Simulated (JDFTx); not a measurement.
## A series of single points on CoO

System: CoO (Fm-3m, 2 atoms in the cell).
Method: Kohn-Sham DFT of a periodic cell, RPBE, PseudoDojo-SR-PBE-0.5-standard, spin-polarised (JDFTx 1.7.0 (patched build)).

The 7 runs differ only in the geometry, by an even scaling of the cell at fixed fractional positions. The structure derives from an entry of the Crystallography Open Database.

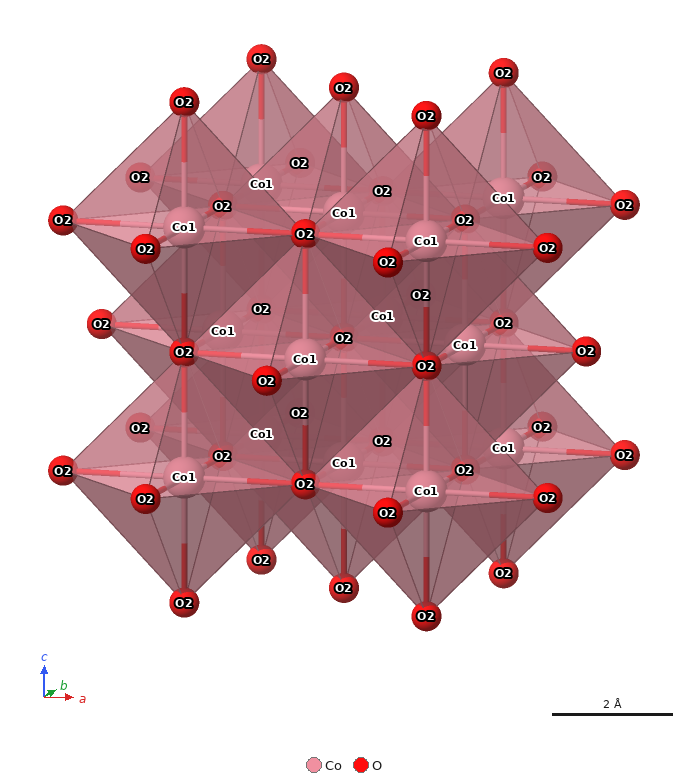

Figure 1. The structure of run 4 (polyhedral view of the cell 4 times as large as that of the calculation, set on its symmetry axes, seen slightly off an axis; polyhedra are completed across the faces of the cell; atoms are numbered from 1 in the order of the input).

### Input file of run 4
```
include CoO.lattice
coords-type Lattice
include CoO.ionpos

ion-species pseudo/Co.upf
ion-species pseudo/O.upf
elec-cutoff 48 384
elec-ex-corr gga-x-rpbe gga-c-pbe
kpoint-folding 11 11 11
elec-smearing Fermi 0.0018374661
elec-n-bands 19
spintype z-spin
initial-magnetic-moments Co 2
elec-initial-magnetization 2 no
electronic-SCF nIterations 100 energyDiffThreshold 1e-09
electronic-minimize nIterations 30 energyDiffThreshold 1e-7
forces-output-coords Cartesian

dump-name run.$VAR
dump End Ecomponents EigStats BandEigs Kpoints Forces Stress
```

### File CoO.lattice of run 4
```
lattice \
    0.0000000000     4.0279512346     4.0279512346 \
    4.0279512346     0.0000000000     4.0279512346 \
    4.0279512346     4.0279512346     0.0000000000
```

### File CoO.ionpos of run 4
```
ion Co     0.0000000000     0.0000000000     0.0000000000 1
ion O      0.5000000000     0.5000000000     0.5000000000 1
```

Command:
```bash
jdftx -c 1 -i CoO.in -o CoO.out
```

Lattice vectors (Å) and fractional positions of run 4:
```
   0.000000    2.131500    2.131500
   2.131500    0.000000    2.131500
   2.131500    2.131500    0.000000
Co  0.000000  0.000000  0.000000
O   0.500000  0.500000  0.500000
```

Run 2 differs from it as follows:
```diff
-    0.0000000000     4.0279512346     4.0279512346 \
-    4.0279512346     0.0000000000     4.0279512346 \
-    4.0279512346     4.0279512346     0.0000000000
+    0.0000000000     3.9735127879     3.9735127879 \
+    3.9735127879     0.0000000000     3.9735127879 \
+    3.9735127879     3.9735127879     0.0000000000
```

### Results, with one run withheld

```csv
run,volume per atom (Å³),"free energy per atom, from the lowest run given (meV)",pressure (GPa)
1,9.103,38.32,16.41
2,9.297,?,?
3,9.490,9.31,7.62
4,9.684,2.40,3.74
5,9.878,0.00,0.20
6,10.071,1.66,−3.01
7,10.265,6.99,−5.87
```

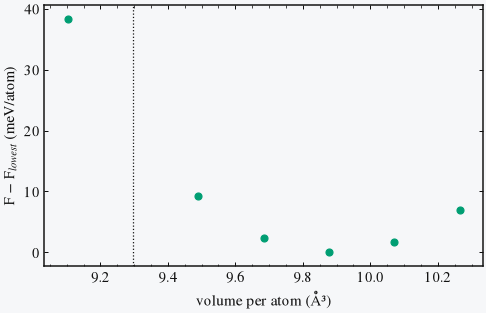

Figure 2. Free energy per atom of the runs given; the dotted line marks run 2.

Estimate the energy of run 2 from the others.

A cubic polynomial in V^(−2/3) (the Birch–Murnaghan form), fitted to the 6 runs given, misses them by at most 0.01 meV per atom. With x = V^(−2/3) − 0.21932 Å⁻², it reads F = 1.342 + 1163.6 x + 2.5058e+05 x² − 46316 x³ (meV per atom). At run 2 it gives 21.06 meV per atom, and the run itself gives 21.15. The slope of the fit gives a pressure −dF/dV of 11.93 GPa there, and the run prints 11.89 GPa. The fit has its minimum at 9.893 Å³ per atom, where V d²F/dV² gives 170 GPa: the bulk modulus at this level, since symmetry fixes the shape and the positions.

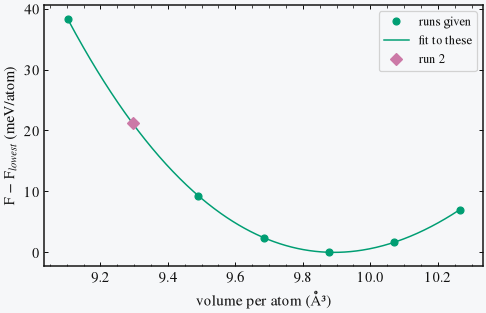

Figure 3. The fit and the withheld run.

### Some lines of the output (run 2)
```
[...]
unit cell volume = 125.474
     Etot =     -158.4366668267774116
        F =     -158.4378094940446431
	HOMO-LUMO gap: +0.000716
	Optical gap  : +0.001866 at state 96 ( [ +0.090909 +0.272727 +0.363636 ] spin -1 )
```

Timing: 7 timed runs behind this (RPBE equation of state; inputs of 2 atoms) needed 3.1 to 4.3 min of wall time each (median 3.3 min), on one thread of Arm Neoverse V2. The hosts were shared with other jobs.
